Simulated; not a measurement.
Consider this structure.

```
Ti Al
1.0
     4.05669    0.00000    0.00000
     0.00000   11.97557    0.00000
     0.00000    0.00000    3.92738
Ti Al
4 8
Direct
  0.00000 0.34436 0.00000
  0.50000 0.15564 0.00000
  0.50000 0.84436 0.00000
  0.00000 0.65564 0.00000
  0.00000 0.00000 0.00000
  0.00000 0.17348 0.50000
  0.50000 0.32652 0.50000
  0.50000 0.00000 0.50000
  0.50000 0.50000 0.00000
  0.50000 0.67348 0.50000
  0.00000 0.82652 0.50000
  0.00000 0.50000 0.50000
```

> What would you see if this were drawn?

The formula is TiAl2. It belongs to space group Cmmm (No. 65) and has a base-centred orthorhombic lattice. One cell contains 4 Ti, 8 Al, 12 atoms in all.

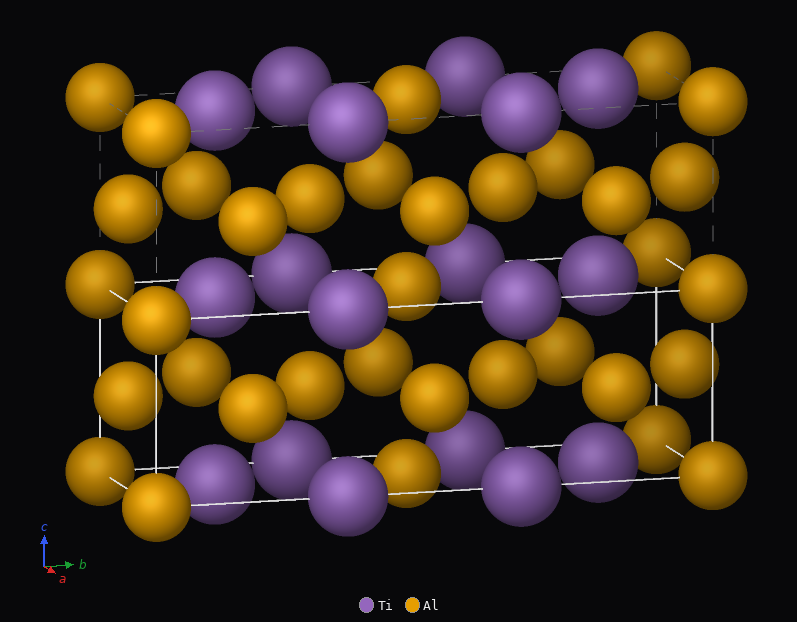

Drawn in the spheres-only manner and seen slightly off an axis. The picture spans 1×1×2 cells, one conventional unit cell being drawn with solid lines.

It goes back to a structure as deposited in the Crystallography Open Database. It was relaxed with the program, DFT PBEsol, scalar-relativistic, plane waves, PAW under a constraint or pressure on the cell, so some stress remains.

Time and hardware: the PBEsol cell relaxation behind this (12 atoms in its input) took 2.5 min on one thread of Intel Xeon 6975P-C (Granite Rapids), with a peak memory of 0.99 GiB. The host was shared with other jobs. The program was a development build.
